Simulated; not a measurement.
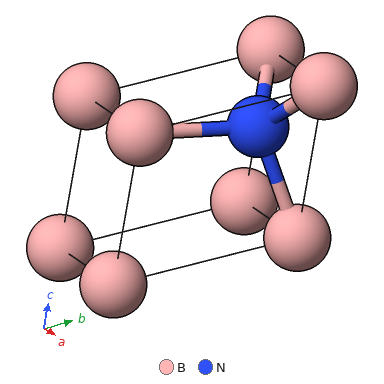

System: BN, space group F-43m (No. 216). The picture shows the cell.

Structure:
```
CELL_PARAMETERS angstrom
0.00000 1.81300 1.81300
1.81300 0.00000 1.81300
1.81300 1.81300 0.00000
ATOMIC_POSITIONS crystal
B 0.00000 0.00000 0.00000
N 0.75000 0.75000 0.75000
```

Method: homogeneous strain of a crystal along one Voigt pattern with engineering shear, fractional coordinates fixed, by plane-wave density functional theory with PAW datasets, free energies less that of the undisturbed cell; scalar-relativistic. Level: PBE, no spin polarisation.

wave cutoff 420 eV; k mesh 12×12×12; occupations Gaussian; smearing width 0.05 eV; k shift (0, 0, 0) (mesh steps); start as given; strain pattern (0, 0, 0, 0, 1, 0) (xx yy zz yz xz xy with engineering shear).

The points at strain −0.03, −0.01, 0.02 and 0.04 follow from computed ones by symmetry.

Predict the energy change and tensile stress summed over the strain pattern against strain. The strain takes the values −0.040, −0.030, −0.020, −0.010, 0.000, 0.005, 0.010, 0.015, 0.020, 0.025, 0.030, 0.035, 0.040.

The energy change is 13.08 meV/atom at strain −0.040 and 13.08 meV/atom at 0.040; the lowest computed point is at strain 0.000 (0.00 meV/atom), in a single well. The tensile stress summed over the strain pattern rises from −17.7 GPa at strain −0.040 to 17.7 GPa at 0.040, and changes sign near 0.000. The slope of stress against strain at the start, which at zero pressure is the clamped-ion constant C55, is 441 GPa. The second derivative of tensile stress is 0 GPa. The tensile stress at start is 0 GPa.

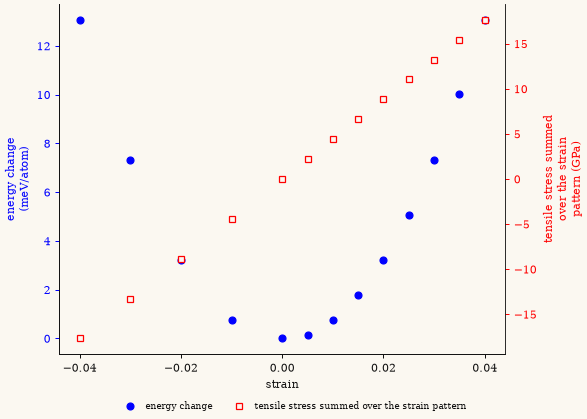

Keep in mind: reference crystal is not relaxed.

Run times: 9 of the runs behind this (PBE single point; inputs of 2 atoms) took 0.98 to 4.4 s of wall time each (median 2.9 s), on one thread of Intel Xeon Platinum 8259CL (Skylake/Cascade Lake). Launch command: `dft run input.yaml --threads 1 --pin off --max-ram 2560MiB --backend cpu --events-out ev --progress --plain --runs-dir out`. The hosts were shared with other jobs. The program was a development build.
